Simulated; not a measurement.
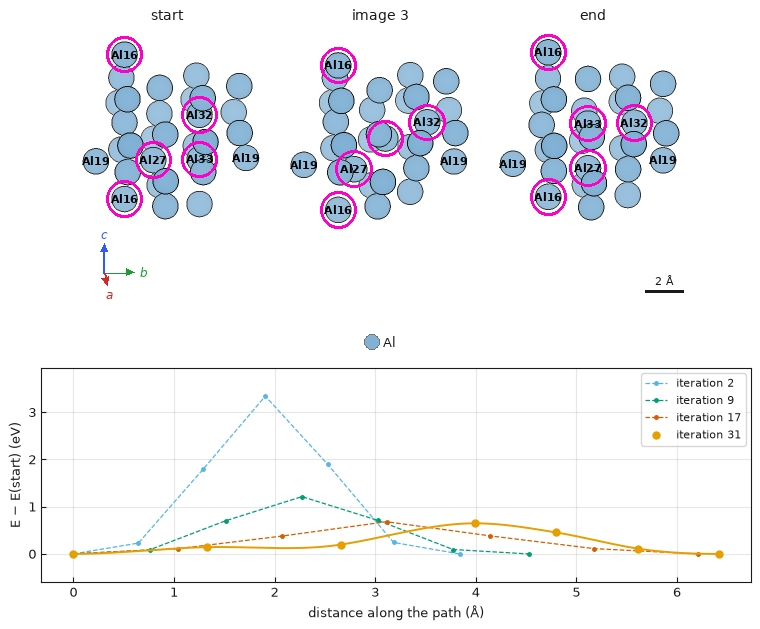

A search for the minimum-energy path of Al with an interstitial Al (33 atoms in the cell) by the nudged elastic band. Images are numbered from 0 (start) to 6 (end). The plot follows the band through its iterations. A spheres-only model of the atoms within 5.0 Å of the middle of the path, seen from a free direction. The atoms that move most are ringed.

The calculation used DFT PBE, scalar-relativistic, plane waves, PAW. Set-up: plane-wave cutoff 420 eV; k-point mesh 2 × 2 × 2; Gaussian smearing 0.1 eV; 5 movable images; climbing image; force threshold 0.03 eV/Å; iteration limit 80; starting path by straight interpolation.

Did the band converge, and can the barrier be trusted?

The result is final at these settings. The band converged in 31 iterations. The climbing image converged on the top of the path. A check of its curvatures found one unstable direction (−0.64 eV/Å²), as a transition state must have. The first iteration put the highest image at 8.74 eV. The two ends have the same energy, and the highest point, image 3, lies 0.65 eV above the start.

Limits of the set-up: the k-point mesh may be coarse for a cell with partly filled bands; the periodic images lie only 8.1 Å apart, so the values are limited by the cell's size.

Run time: the PBE path search behind this (33 atoms in its input) needed 22 min of wall time on 2 threads of Intel Xeon Platinum 8488C (Sapphire Rapids), with a peak memory of 2.1 GiB. Launch command: `dft run input.yaml --threads 2 --pin off --max-ram 5120MiB --backend cpu --events-out ev --progress --plain --runs-dir out`. The host was shared with other jobs. The program was a development build.
